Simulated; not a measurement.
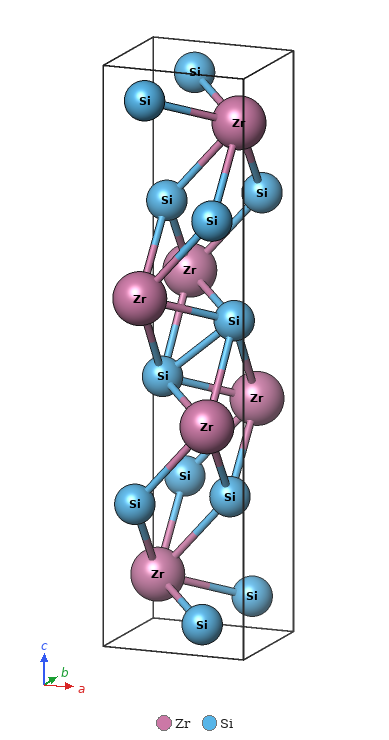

Ball-and-stick drawing of the structure, looking slightly off an axis. The frame is the conventional unit cell; atoms at its boundary are shown with their periodic copies.

The cell is given by a = 3.657 Å, b = 3.674 Å, c = 14.570 Å, α = 90.00°, β = 91.44°, γ = 90.00°.

### Read off the composition.

ZrSi2. The cell holds 4 Zr, 8 Si, counting shared atoms by their share.

### Identify the space group.

P2/m (No. 10).

The model was built from a structure as deposited in the Crystallography Open Database. The cell was then strained or its atoms displaced on purpose. The program was used for an electronic-structure calculation on it.

At this level of theory the run's own cell isn't at rest (force components up to 2.4 eV/Å), so its distances can differ from those at equilibrium, the more so the softer the solid.

The PBEsol single point behind this (12 atoms in its input) needed 40 s of wall time on 2 threads of Intel Xeon 6975P-C (Granite Rapids), with a peak memory of 1.4 GiB. The host was shared with other jobs. The program was a development build.
